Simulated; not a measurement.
Convergence test: the smearing width is varied and all else is held.
The run: Ti2O (P-3m1, 3 atoms in the cell), by DFT PBEsol, scalar-relativistic, plane waves, PAW; cutoff 420 eV, 9×9×5 k-mesh, Gaussian smearing.
ΔE is the free energy less its value at the smallest setting, 0.01 eV.
Dashed lines or grey bands mark the tolerance: 1 meV/atom and 0.1 GPa.
The atoms sit off their equilibrium sites.
Values: 0.4 eV, 0.2 eV, 0.1 eV, 0.05 eV and 0.01 eV.

### How do the results converge (to 1 meV/atom and 0.1 GPa)?

The free energy is within 1 meV/atom of the smallest setting's value from 0.1 eV down. It is off by −11 meV/atom at 0.4 eV and −2.6 meV/atom at 0.2 eV. The pressure is within 0.1 GPa of the smallest setting's value from 0.2 eV down. It is 4.57 GPa at 0.4 eV and 4.40 GPa at 0.01 eV. The free energy falls with the width because it holds the −TS term of the fractional occupations.

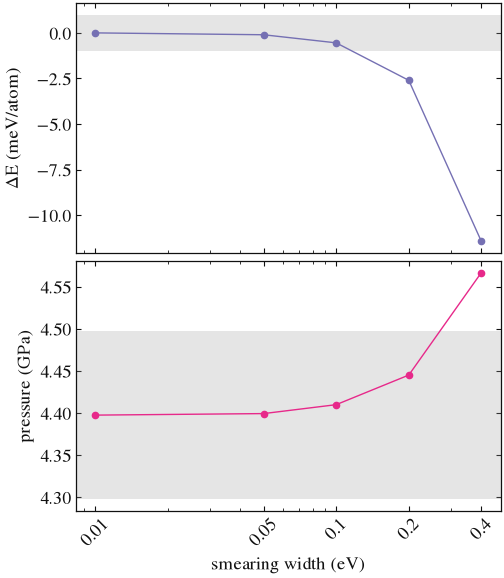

Run times: 5 timed runs behind this (PBEsol single point; inputs of 3 atoms) took 3.8 to 5.2 s of wall time each (median 4.1 s), on one thread of Intel Xeon at 2.5 GHz (Skylake/Cascade Lake). The hosts were shared with other jobs. The program was a development build.
